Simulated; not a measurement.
A series of calculations on Ge

**1. Relaxation**

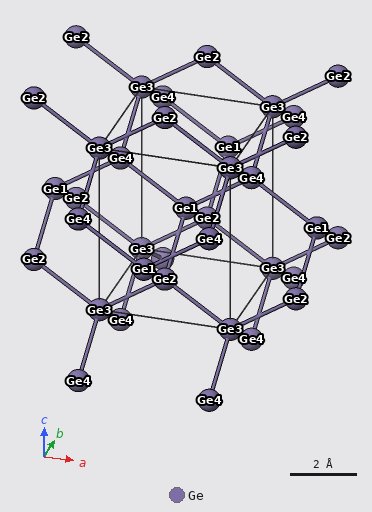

This is the input geometry for a relaxation of solid Ge (set up in I4_1/amd). A ball-and-stick model of the cell of the calculation, seen from a free direction.

Case: biaxial strain in the a-b plane of +4.0 %; c and atoms relaxed.

Level of theory: DFT PBEsol, scalar-relativistic, plane waves, PAW.

The input:
```yaml
crystal:
  lattice:
    - [2.9509241917, 2.9509241917, 0.0]
    - [-2.9509241917, 2.9509241917, 0.0]
    - [0.0, 0.0, 5.5386577136]
  atoms:
    - { symbol: Ge, position: [0.5, 0.5, 0.5] }
    - { symbol: Ge, position: [0.5, 0.0, 0.25] }
    - { symbol: Ge, position: [0.0, 0.0, 0.0] }
    - { symbol: Ge, position: [0.0, 0.5, 0.75] }
basis:
  ecutwfc: 420
kpoints:
  mp_grid: { grid: [14, 14, 10] }
hamiltonian:
  xc: pbesol
scf:
  occupations: { method: gaussian, width: 0.1 }
output:
  forces: true
  stress: true
  eigenvalues: true
relax:
  adjacent_minimum: "off"
  f_tol: 0.008
  max_steps: 40
  cell: { stress_tol: 0.015, fix: [a, b, gamma] }
```

Launched with:
```bash
dft run input.yaml --threads 1 --pin off --max-ram 2560MiB --backend cpu --events-out ev --progress --plain --runs-dir out
```

### Predict the outcome.

After 1 accepted move (2 points after the start) the energy has fallen by 1.5 meV per cell of the calculation. All forces vanish by symmetry, so only the cell relaxes. The pressure goes from −3.17 to −2.78 GPa. The SCF was repeated once at an unchanged geometry on a basis and grid sized afresh for the cell, which shifted the energy by 0.1 meV per cell of the calculation at most. No atom moves by more than 0.005 Å relative to the cell. The drawn cell changes as follows: a = b unchanged at 4.173 Å, c 5.539 → 5.498 Å (−0.7 %); the volume changes by −0.7 %. Among the contacts that change: Ge1–Ge2 2.504 → 2.499 Å. The space group stays I4_1/amd (No. 141).

Step by step:

| step | E − E(0), meV/atom | pressure, GPa | volume, Å³/atom | note |
| --- | --- | --- | --- | --- |
| 0 | 0.00 | -3.17 | 24.115 |  |
| 1 | -0.40 | -2.78 | 23.937 |  |
| 2 | -0.38 | -2.78 | 23.937 | same geometry, new basis |

**2. Relaxation**

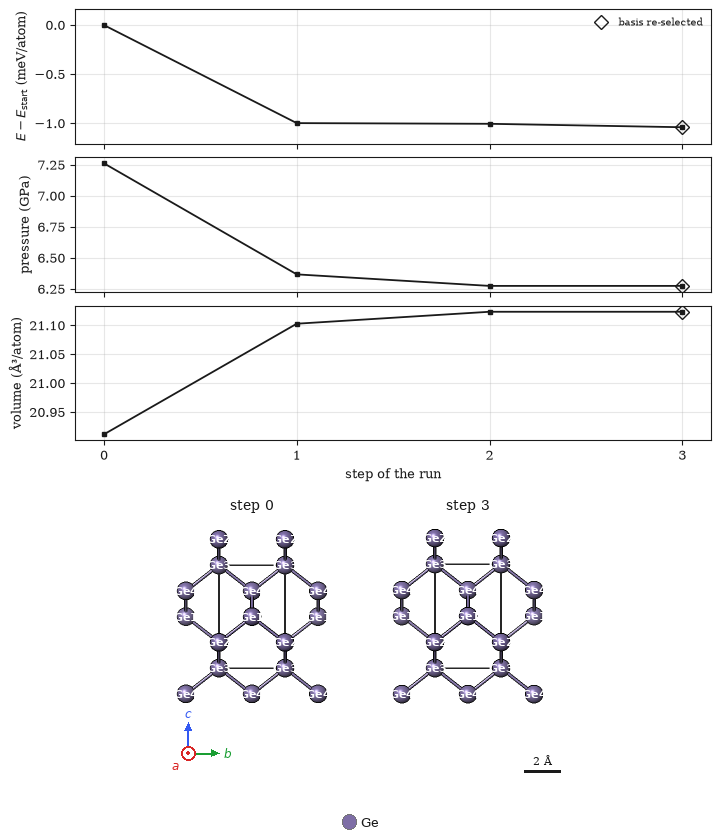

First and last geometry of a relaxation of crystalline Ge (set up in I4_1/amd), with the history of the run. Style: ball-and-stick. Shown: the cell of the calculation, along the a axis.

Case: biaxial strain in the a-b plane of -6.0 %; c and atoms relaxed.

All numbers below come from DFT PBEsol, scalar-relativistic, plane waves, PAW. Settings: plane-wave cutoff 420 eV; k-point mesh 14 × 14 × 10; occupations gaussian; smearing width 0.1 eV; no spin polarisation; cell relaxed at fixed a, b, gamma; force threshold 0.008 eV/Å; at most 40 steps.

**What do the curves and the structures tell?**

It converged. The atoms keep their places relative to the cell (all moves are under 0.005 Å). The drawn cell changes as follows: a = b unchanged at 3.772 Å, c 5.879 → 5.939 Å (+1.0 %); the volume changes by +1.0 %. Near-neighbour distances that change, for instance: Ge1–Ge2 2.391 → 2.400 Å. The space group stays I4_1/amd (No. 141). Over 2 accepted moves (3 points after the start) the energy falls by 1.0 meV per atom. All forces vanish by symmetry, so only the cell relaxes. Pressure: 7.26 GPa at the start and 6.27 GPa at the end. The SCF was repeated once at an unchanged geometry on a basis and grid sized afresh for the cell, which shifted the energy by less than 0.05 meV per atom at most. The run took 2 min on 1 thread of Intel(R) Xeon(R) Platinum 8259CL CPU @ 2.50GHz (Skylake/Cascade Lake), on a shared host, peak memory 0.74 GiB.

**3. A change**

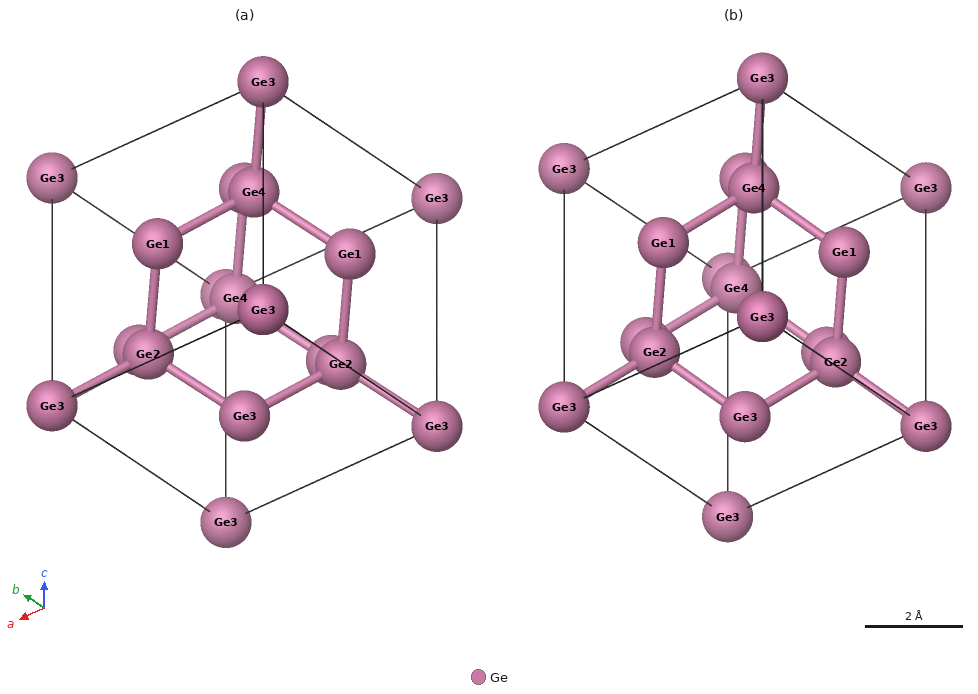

Left: crystalline Ge (set up in Fd-3m). Right: the same structure after one change, at the same scale. The picture is a ball-and-stick view of the conventional cell (2 times the calculation's cell), seen from a free direction. Lengths and directions refer to the drawn axes.

Level of theory: DFT PBEsol, scalar-relativistic, plane waves, PAW. (plane-wave cutoff 420 eV; k-point mesh 14 × 14 × 10; occupations gaussian; smearing width 0.1 eV; no spin polarisation)

Question: Which change leads from the left to the right?

Answer: Biaxial strain in the a–b plane, −6.0 %, is applied. The c axis and the atoms are relaxed.

Question: And its effect?

Answer: The drawn cell changes as follows: a = b 5.675 → 5.334 Å (−6.0 %), c 5.675 → 5.939 Å (+4.7 %); the volume changes by −7.5 %. The atoms keep their places relative to the cell (all moves are under 0.005 Å). Near-neighbour distances before and after: Ge–Ge 2.457 → 2.400 Å. The space group (tolerance 0.01 Å) goes from Fd-3m (No. 227) to I4_1/amd (No. 141). Energy change: +74.9 meV per atom. The pressure goes from 0.0 to 6.3 GPa. The principal stresses (compression positive) are 0.0 GPa along c and 9.4 GPa across it.
